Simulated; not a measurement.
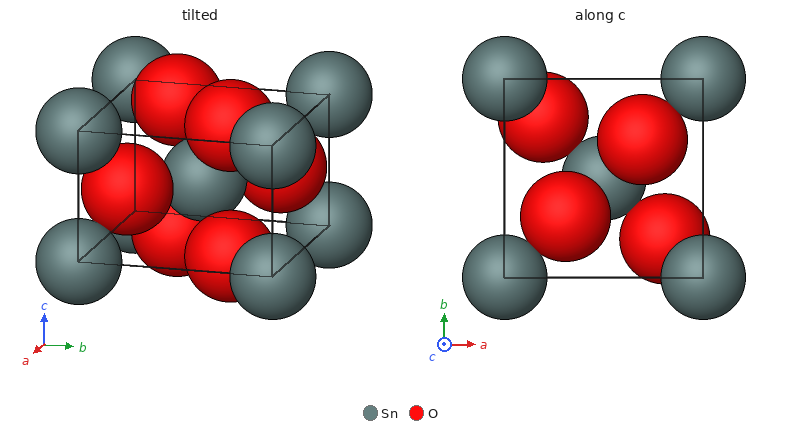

Shown here is a space-filling view of the crystal, taken slightly off an axis and along the c axis. The parallelepiped is the conventional unit cell.

SnO2, rutile, space group P4_2/mnm (No. 136), a = 4.827 Å, b = 4.827 Å, c = 3.238 Å, α = 90.00°, β = 90.00°, γ = 90.00°. It derives from a structure as deposited in the Crystallography Open Database. Earlier steps of the study may have refined or changed the cell and positions. It was run through an electronic-structure code as a DFT input.

This one geometry was computed with an electronic-structure code (DFT, plane waves, PAW) at four levels of theory: PBE with spin-orbit coupling, LDA, r2SCAN and PBE.

Which level gives the highest pressure at this volume, and what does that say about its equilibrium volume?

Answer. Highest: PBE with spin-orbit coupling (0.0 GPa) and PBE (0.0 GPa), which points to the largest equilibrium volume. Lowest, with the smallest volume: LDA (-10.7 GPa). Levels within 0.5 GPa of each other can't be told apart.

How does the band gap change with the level of theory?

Answer. LDA: a gap of 0.53 eV, direct; PBE: a gap of 0.68 eV, direct; PBE with spin-orbit coupling: a gap of 0.69 eV, direct; r2SCAN: a gap of 1.33 eV, direct.

Collect the results in a table.

Answer.
| level | cutoff (eV) | k-mesh of the run's cell | gap (eV) | pressure (GPa) |
| --- | --- | --- | --- | --- |
| PBE with spin-orbit coupling | 420 | 6×6×8 | 0.69 | 0.0 |
| LDA | 420 | 6×6×8 | 0.53 | -10.7 |
| r2SCAN | 500 | 6×6×8 | 1.33 | -7.6 |
| PBE | 420 | 6×6×8 | 0.68 | 0.0 |

Gaps are taken on the k-mesh or band path of each run.

Wall time of the runs with 6 atoms in the input: PBE single point, 59 s; LDA single point, 60 s; PBE single point with spin-orbit coupling, 72 s; r2SCAN single point, 72 s. They ran on one thread of Intel Xeon Platinum 8488C (Sapphire Rapids). Launch command: `dft run input.yaml --threads 1 --pin off --max-ram 2560MiB --backend cpu --events-out ev --progress --plain --runs-dir out`. Each time covers all that its run computed. The hosts were shared with other jobs. The program was a development build.
